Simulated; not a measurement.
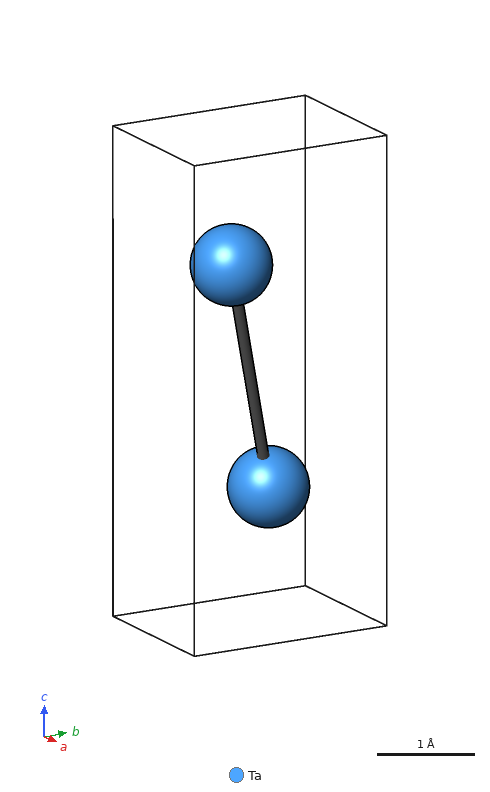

The image is a ball-and-stick drawing of a crystal, viewed slightly off an axis. The lines enclose the conventional unit cell; boundary atoms appear with their images.

Ta, space group P6_3/mmc (No. 194), a = 2.90 Å, b = 2.90 Å, c = 5.11 Å, α = 90.00°, β = 90.00°, γ = 120.00°.

Results below were computed with DFT r2SCAN, scalar-relativistic, plane waves, PAW; the settings were a basis cut at 500 eV, an 18×18×10 k-point grid, Gaussian smearing of 0.15 eV, no spin polarisation.

**How large a gap does the method give, if there is one?**

No gap: in this calculation bands cross the Fermi level.

**Give the pressure and its sign.**

The computed pressure is -1.5 GPa (stretched: it would shrink).

The structure comes from a structure listed in the Materials Project. The cell was then strained or its atoms displaced on purpose. It went into a calculation with the program.

Time and hardware: the r2SCAN single point behind this (2 atoms in its input) took 25 s of wall time on one thread of Intel Xeon at 2.5 GHz (Skylake/Cascade Lake), with a peak memory of 0.52 GiB. The host was shared, so the time is rough. The program was a development build.
